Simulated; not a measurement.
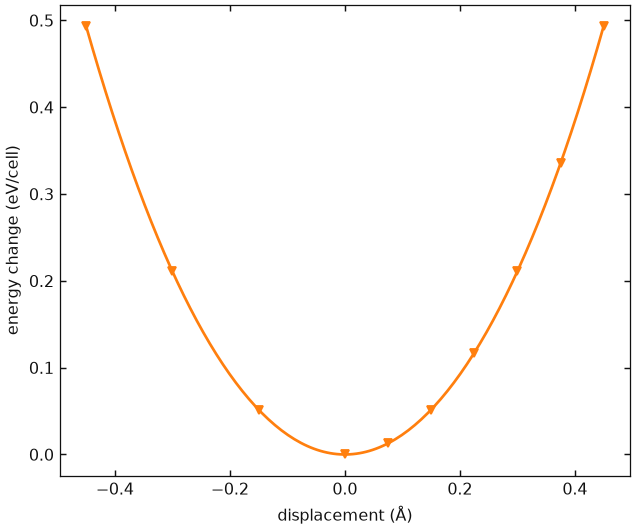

The plot gives the computed energy change against displacement for CaF₂, space group Fm-3m (No. 225).

Starting cell:
```
CELL_PARAMETERS angstrom
5.51044 0.00000 0.00000
0.00000 -5.51044 0.00000
0.00000 0.00000 -5.51044
ATOMIC_POSITIONS crystal
Ca 0.00000 0.00000 0.00000
Ca 0.50000 0.50000 0.00000
Ca 0.50000 0.00000 0.50000
Ca 0.00000 0.50000 0.50000
F 0.25000 0.25000 0.25000
F 0.75000 0.75000 0.25000
F 0.75000 0.25000 0.75000
F 0.25000 0.75000 0.75000
F 0.75000 0.75000 0.75000
F 0.25000 0.25000 0.75000
F 0.25000 0.75000 0.25000
F 0.75000 0.25000 0.25000
```

Calculation: one atom of a crystal moved along a line, all else fixed, by plane-wave density functional theory with PAW datasets, free energies less that of the undisturbed cell, pressure positive in compression; scalar-relativistic. Level: PBE, no spin polarisation.

```
       setting                              value
   wave cutoff                             420 eV
        k mesh                              4×4×4
   occupations                           Gaussian
smearing width                            0.05 eV
       k shift             (0, 0, 0) (mesh steps)
         start                            relaxed
    moved atom                                  5
     direction  (0, 0, 1) (Cartesian unit vector)
```

The points at displacement −0.3, 0.15 and 0.45 follow from computed ones by symmetry.

From this curve and the settings, what does the calculation give for the force along the direction (sum over moved atoms), pressure and gap on the k mesh at the same points?

The force along the direction (sum over moved atoms) falls from 2.35 eV/Å at displacement −0.450 Å to −2.35 eV/Å at 0.450 Å, and changes sign near 0.00 Å. The pressure goes from 1.269 GPa at displacement −0.450 Å to 1.269 GPa at 0.450 Å, not monotonically, with a low of 0.024 GPa at 0.000 Å. The gap on the k mesh stays open and runs from 6.819 eV at displacement −0.450 Å to 6.819 eV at 0.450 Å, with its largest value, 7.144 eV, at 0.000 Å.

```tsv
displacement (Å)	force along the direction (sum over moved atoms) (eV/Å)	pressure (GPa)	gap on the k mesh (eV)
-0.450	2.35	1.269	6.819
-0.300	1.45	0.571	7.038
-0.150	0.69	0.159	7.120
0.000	0.00	0.024	7.144
0.075	-0.34	0.058	7.135
0.150	-0.69	0.159	7.120
0.225	-1.06	0.331	7.090
0.300	-1.45	0.571	7.038
0.375	-1.87	0.883	6.952
0.450	-2.35	1.269	6.819
```

Run times: 7 of the runs behind this (PBE single point; inputs of 12 atoms) took 7.9 to 23 s of wall time each (median 16 s), on one thread of AMD EPYC 7R43 (Zen 3). Launch command: `dft run input.yaml --threads 1 --pin off --max-ram 2560MiB --backend cpu --events-out ev --progress --plain --runs-dir out`. The hosts were shared, so the times are rough. The program was a development build.
